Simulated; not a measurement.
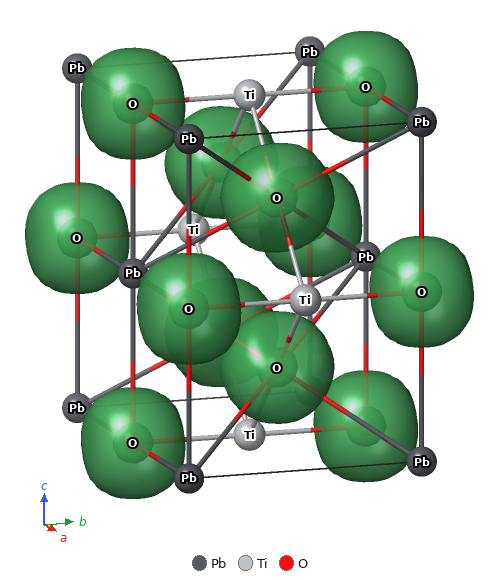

Figure. TiPbO3. Isosurface of the ELF at 0.65 (green), seen slightly off an axis. Core shells are left out. Sticks mark near contacts.

Space group Pm-3m; computed pressure about 3 GPa in this cell; Hubbard U of 3.83 eV on Ti d only; the program warned that no starting moments were given; spin-polarised, but the moments vanished.

These are results of an electronic-structure code, DFT, PAW plane waves, PBE+U, not measurements.

In a PAW calculation such maps are meaningful between the atoms, not at the nuclei.

```xyz
10
Lattice="-3.9521 0.0000 -3.9521 0.0000 -3.9521 0.0000 -3.9521 0.0000 3.9521" Properties=species:S:1:pos:R:3 pbc="T T T"
Pb    0.0000    0.0000    0.0000
Pb   -3.9521    0.0000    0.0000
Ti   -1.9761   -1.9761    1.9761
Ti   -1.9761   -1.9761   -1.9761
O    -5.9282   -1.9761    0.0000
O    -1.9761   -1.9761    0.0000
O    -1.9761    0.0000    1.9761
O    -1.9761    0.0000   -1.9761
O    -3.9521   -1.9761   -1.9761
O    -3.9521   -1.9761    1.9761
```

Describe the localisation domains.

Answer. The surface consists of six regions wrapped around O (the valence shell of each), counted in one cell of 10 atoms. Regions shared between cells count once. Along the contacts the grid gives the following. Ti–O (1.98 Å): the ELF peaks at about 0.85 in the valence shell of O, 0.6 Å from its nucleus, and is about 0.20 at the midpoint; no localised pair shows between them. Pb–O (2.79 Å): the ELF is about 0.10 at the midpoint; no localised pair shows between them.

Does the calculation make it a metal, or give it a gap?

Answer. It is gapped, with a Kohn–Sham gap of 2.1 eV on the k-point mesh, an upper bound to the gap of this method.

Cost: the run behind this (10 atoms in its input) took 38 s of wall time on 2 threads (processor not recorded). The program was a development build.
